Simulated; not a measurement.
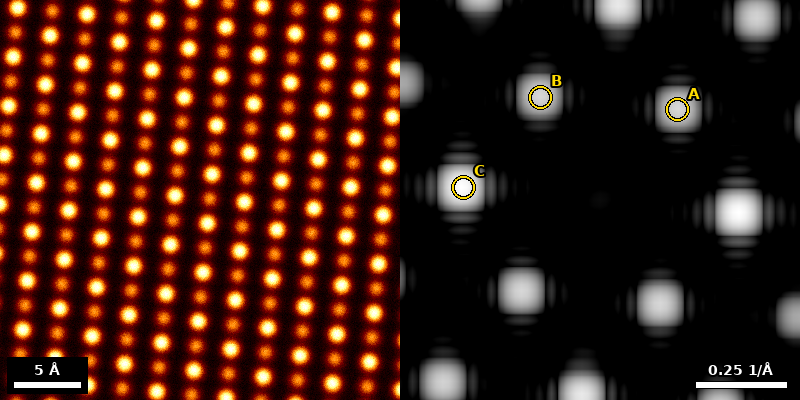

HAADF-like image of MnS (Fm-3m, No. 225) along [110]. The image is simulated as a sum over atoms of Z^1.7, blurred by a 0.96 Å probe (no channelling). The probe carries 15 % of its weight in a tail 2.5 times as wide. The display is stretched by a gamma of 0.8; percentages refer to the linear signal. Shot noise was added. Atomic positions: a calculation's starting geometry.

The right panel is the modulus of the image's Fourier transform on a logarithmic scale.

a = 5.224 Å, b = 5.224 Å, c = 5.224 Å, α = 90.00°, β = 90.00°, γ = 90.00°

### Index the marked spots and give their plane spacings (the zone axis points at the viewer; indices equivalent by symmetry, or all signs reversed, are as good).

A: (-1 1 -1), d = 3.02 Å; B: (-1 1 1), d = 3.02 Å; C: (002), d = 2.61 Å. A and B enclose 71°, and every spot obeys the zone law hu + kv + lw = 0 for [110].

The run behind this (2 atoms in its input) took 0.9 s of wall time on 2 threads (processor not recorded). The program was a development build.
